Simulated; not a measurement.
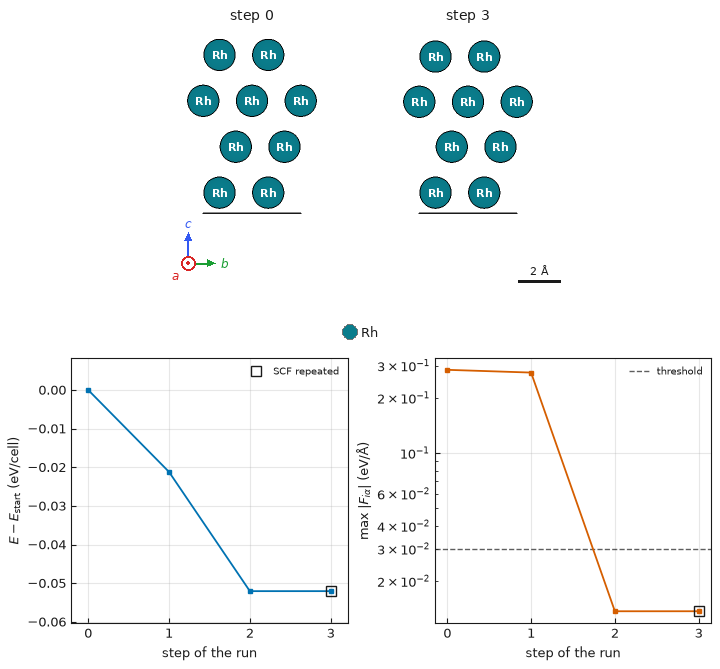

First and last geometry of a constrained relaxation of a slab of composition Rh (cut from the Fm-3m phase), with the history of the run. Style: spheres-only. Shown: the cell of the calculation, outlined in the plane, without the vacuum, along the a axis.

Case: clean slab, lower half held. The slab is the (1 1 1) face of Rh. 8 atoms are held fixed.

All numbers below come from DFT PBE, scalar-relativistic, plane waves, PAW. Set-up: plane-wave cutoff 420 eV; k-point mesh 6 × 6 × 1; occupations gaussian; smearing width 0.1 eV; no spin polarisation; dipole correction; atoms relaxed in a fixed cell; force threshold 0.03 eV/Å; at most 70 steps.

What do the curves and the structures tell?

Answer. It converged. The largest moves, 0.081 Å, are those of Rh atoms. The cell doesn't change. Near-neighbour distances that change, for instance: Rh–Rh 2.708 → 2.670 Å. After 2 accepted moves (3 points after the start) the energy has fallen by 52.1 meV per cell of the calculation. The largest force component left free by the constraints goes from 0.28 to 0.014 eV/Å. 1 step only repeated the SCF at the same geometry. Cost: 25 s on 4 threads of AMD EPYC 9R45 96-Core Processor (Zen 5), with other jobs on the host, peak memory 2.2 GiB.
